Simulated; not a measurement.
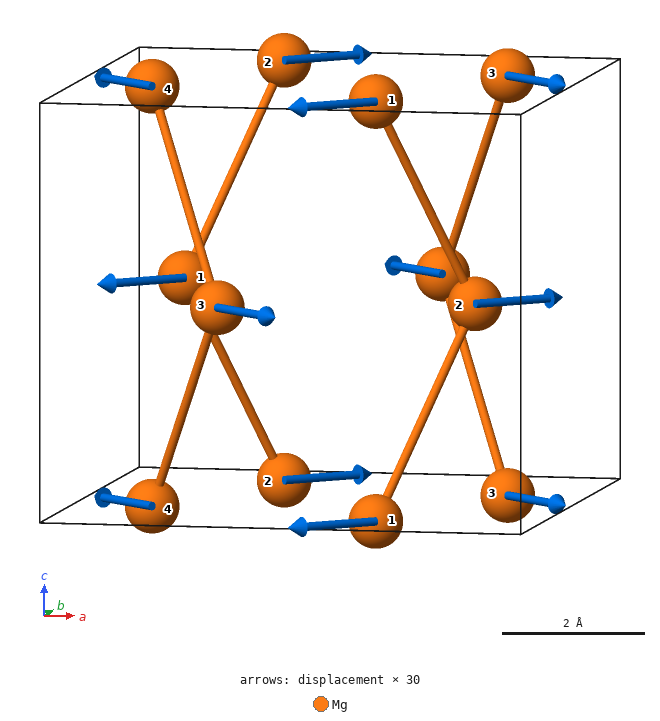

A symmetric starting cell of Mg (made from another compound by putting Mg in place of Sr). The blue arrows show how the atoms are displaced (without the part that the change of the cell carries along), magnified 30 times. Besides, the cell is strained by +8.3 % along c and −0.7 % across it (volume +6.7 %). Style: ball-and-stick. Shown: the conventional cell (2 times the calculation's cell), slightly off an axis. Lengths and directions refer to the drawn axes.

Method: DFT PBE, scalar-relativistic, plane waves, PAW. Settings: plane-wave cutoff 420 eV; k-point mesh 10 × 10 × 10; occupations gaussian; smearing width 0.1 eV; no spin polarisation.

> How are the atoms displaced, and what does the calculation give?

Atoms are displaced by 0.05 Å relative to the cell: Mg2 0.05 Å along [1 1 0]. No relaxation follows. The starting cell wasn't computed here and needn't be at equilibrium, so the pressure needn't be due to the change alone. The pressure is −5.1 GPa (not all of it need come from the change, since the unchanged cell can be under pressure at this level too). The principal stresses (compression positive) are −5.9 GPa along c and −4.7 GPa across it. The largest forces, 0.15 eV/Å, act on Mg1, Mg2, Mg3 and Mg4; on Mg3 it points along [−1 1 0]. The forces point straight back along the displacements (cosine −1.00). Near-neighbour distances before and after: Mg–Mg 3.421 → 3.679 Å, Mg–Mg 3.228 → 3.105 Å. The space group stays I4/mcm (No. 140).

Timing: the PBE single point behind this (4 atoms in its input) took 35 s on one thread (processor not recorded). The command was `dft run input.yaml --threads 1 --pin off --max-ram 1331MiB --backend cpu --events-out ev --progress --plain --runs-dir out`. The program was a development build.
